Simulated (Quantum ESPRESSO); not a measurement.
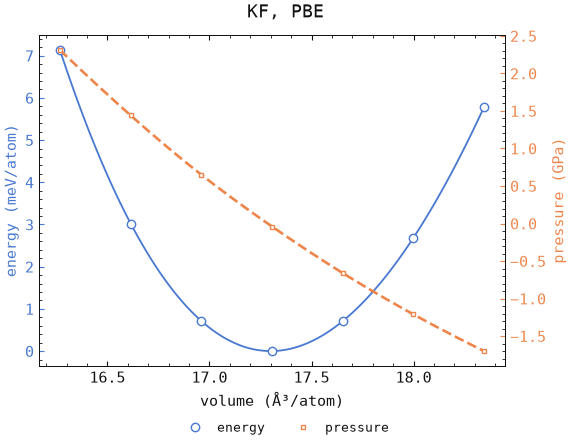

The picture above shows the energy and pressure against volume for KF, space group Pm-3m (No. 221).

Cell as given: a = 3.259 Å, b = 3.259 Å, c = 3.259 Å, α = 90.00°, β = 90.00°, γ = 90.00°; 2 atoms.

How it was computed, with Quantum ESPRESSO 7.5: plane-wave DFT, no spin polarisation; energies at scaled volumes of the given cell, shape and fractions fixed, counted from the fit's minimum, third-order Birch-Murnaghan fit. Level: PBE.

k mesh 8×8×8; occupations Fermi–Dirac; smearing width 0.05 eV; potentials SSSP 1.3 efficiency PBE; wave cutoff 816.3 eV; density cutoff 6531 eV.

Give the fitted equation-of-state parameters.

A third-order Birch–Murnaghan fit gives V0 = 17.30 Å³/atom, B0 = 32.9 GPa and B′ = 4.8.

Read off the course of the pressure.

It falls from 2.31 GPa at volume 16.27 Å³/atom to −1.70 GPa at 18.34 Å³/atom, and changes sign near 17.29 Å³/atom.

Time and hardware: the PBE equation of state behind this (2 atoms in its input) took 2.8 min (wall time) on one thread of Intel Xeon Platinum 8259CL (Skylake/Cascade Lake). Launch command: `OMP_NUM_THREADS=1 pw.x -in pw.in > pw.out`. The host was shared with other jobs.
